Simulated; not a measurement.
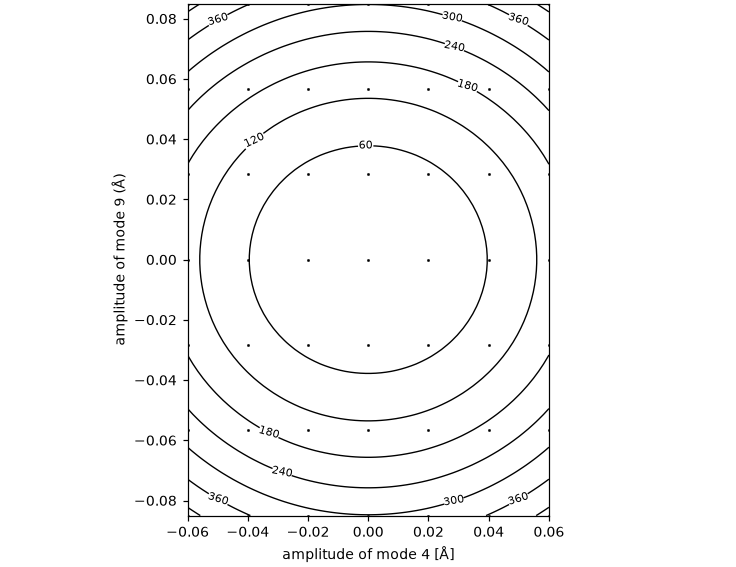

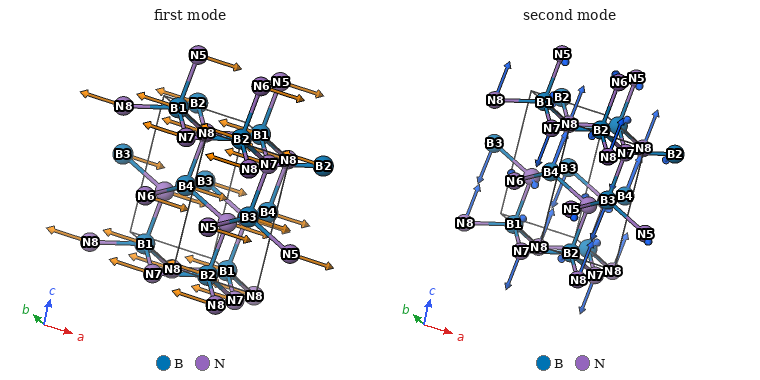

Energy landscape of BN (P6_3mc, No. 186; 8 atoms in the cell). The energy is mapped over two normal modes frozen in (zone-centre modes of the 8-atom cell of this scan, which folds in the wave vector (0, 1/2, 1/2) of the primitive cell). The first coordinate is: amplitude of mode 4 (472 cm⁻¹), largest displacement; the second: amplitude of mode 9 (616 cm⁻¹), largest displacement. Nothing is relaxed (the cell and all other modes fixed). The scan uses a 7 × 7 grid; 16 points were computed and 33 follow by symmetry. Points are written as (first, second). Energies are in meV per cell, from the lowest grid point. These are results of an electronic-structure code, DFT PBE, scalar-relativistic, plane waves, PAW, not measurements. Settings: cutoff 520 eV, k-mesh 10×10×10, gaussian smearing 0.05 eV, no spin polarisation.

In the figure: contour lines labelled in meV, dots at the grid points. Between grid points the surface is interpolated. The second picture is the structure at the lowest point

**Describe this landscape.**

The lowest grid point is at (0.00 Å, 0.000 Å). It is the only kind of minimum in the scanned range. The highest grid point, (−0.06 Å, −0.085 Å), lies 439 meV above the lowest. The gap on the k-mesh is 5.3 eV at the lowest point and runs from 5.2 to 5.3 eV over the map.

The values on the grid:

```
second ↓, first →  −0.06  −0.04  −0.02  0.00  0.02  0.04  0.06
            0.085    439    363    317   302   317   363   439
            0.057    272    196    150   134   150   196   272
            0.028    172     95     49    33    49    95   172
            0.000    138     61     15     0    15    61   138
           −0.028    172     95     49    33    49    95   172
           −0.057    272    196    150   134   150   196   272
           −0.085    439    363    317   302   317   363   439
```

Time for the 16 points that were run: 15 min on 2 threads of Arm Neoverse N1 (shared host).

PAW datasets: the set soft_1.
